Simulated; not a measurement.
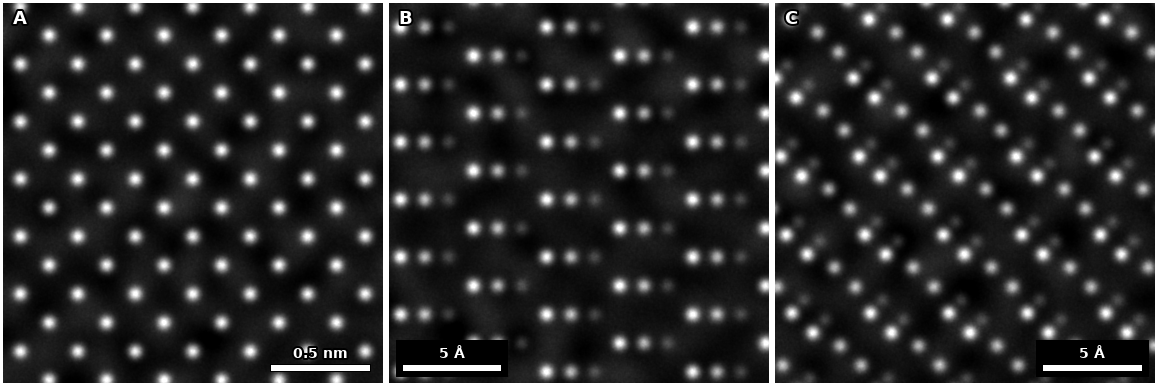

Three views of EuAsPt (I4_1md, No. 109) along different zone axes. Simulation: incoherent imaging, intensity Z^1.7 per atom, probe width 0.55 Å, thin sample. The probe carries 15 % of its weight in a tail 2.5 times as wide. Shot noise and the speckle of an amorphous layer were added. Model: the end point of a relaxation in a fixed cell with DFT PBEsol, scalar-relativistic, plane waves, PAW.

```cif
data_structure
_symmetry_space_group_name_H-M 'I4_1md'
_symmetry_Int_Tables_number 109
_cell_length_a 4.1515
_cell_length_b 4.1515
_cell_length_c 14.9271
_cell_angle_alpha 90.000
_cell_angle_beta 90.000
_cell_angle_gamma 90.000
_cell_volume 257.27
loop_
_atom_site_label
_atom_site_type_symbol
_atom_site_symmetry_multiplicity
_atom_site_Wyckoff_symbol
_atom_site_fract_x
_atom_site_fract_y
_atom_site_fract_z
_atom_site_occupancy
As1 As 4 a 0.50000 0.50000 0.33084 1
Eu1 Eu 4 a 0.00000 0.00000 0.24970 1
Pt1 Pt 4 a 0.50000 0.00000 0.41654 1
```

Question: Match the panels to the zone axes [001], [110] and [111].

Answer: A is [001]: projected cell 2.08 × 2.08 Å, 90°, plane group p4mm. B is [110]: projected cell 2.94 × 4.01 Å, 111°, plane group cm. C is [111]: projected cell 4.01 × 4.01 Å, 94°, plane group cm.

Cost: the PBEsol relaxation behind this (6 atoms in its input) needed 3.6 min of wall time on 4 threads of Intel Xeon at 2.5 GHz (Skylake/Cascade Lake), with a peak memory of 1.5 GiB. Command: `dft run input.yaml --threads 4 --pin off --max-ram 7168MiB --backend cpu --events-out ev --progress --plain --runs-dir out`. The host was shared with other jobs. The program was a development build.
